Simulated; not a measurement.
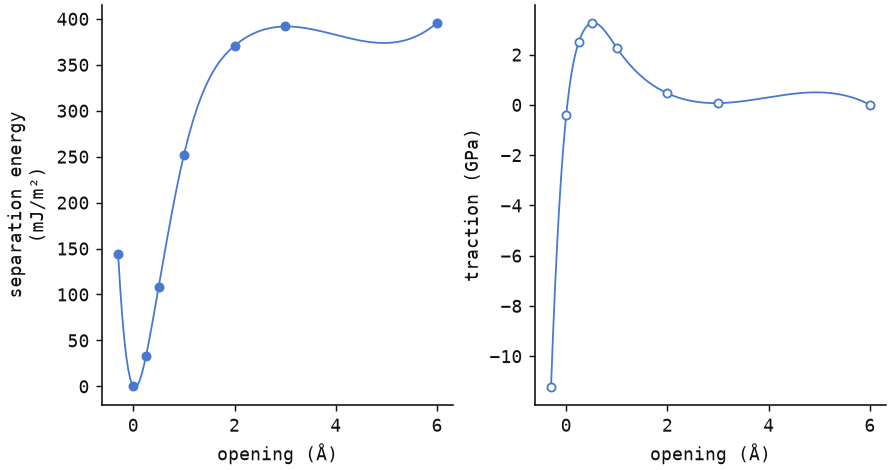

The plot gives the computed separation energy and traction against opening for SnSe, space group Cmmm (No. 65).

Cell as given: a = 3.001 Å, b = 5.775 Å, c = 11.907 Å, α = 90.00°, β = 90.00°, γ = 90.00°; 8 atoms.

Calculation: rigid opening of a crystal across a plane by lengthening cell vector c along the normal, one cut a cell, unrelaxed, by plane-wave density functional theory with PAW datasets, free energies less that of the undisturbed cell; scalar-relativistic. Level: PBEsol, no spin polarisation.

- wave cutoff: 420 eV
- k mesh: 13×7×4
- occupations: Gaussian
- smearing width: 0.15 eV
- k shift: (0, 0, 0) (mesh steps)
- start: relaxed
- height of the cut: 0 (fraction of cell vector c)

The numbers behind the figure:

```
opening (Å)  separation energy (mJ/m²)  traction (GPa)
      -0.30                      144.0          -11.23
       0.00                        0.0           -0.40
       0.25                       32.9            2.51
       0.50                      108.1            3.26
       1.00                      252.2            2.26
       2.00                      370.8            0.46
       3.00                      391.7            0.07
       6.00                      395.8            0.00
```

Timing: 8 of the runs behind this (PBEsol single point; inputs of 8 atoms) took 27 to 75 s of wall time each (median 54 s), on 2 threads of Arm Neoverse V2. Launch command: `dft run input.yaml --threads 2 --pin off --max-ram 5120MiB --backend cpu --events-out ev --progress --plain --runs-dir out`. The hosts were shared, and the program was a development build.
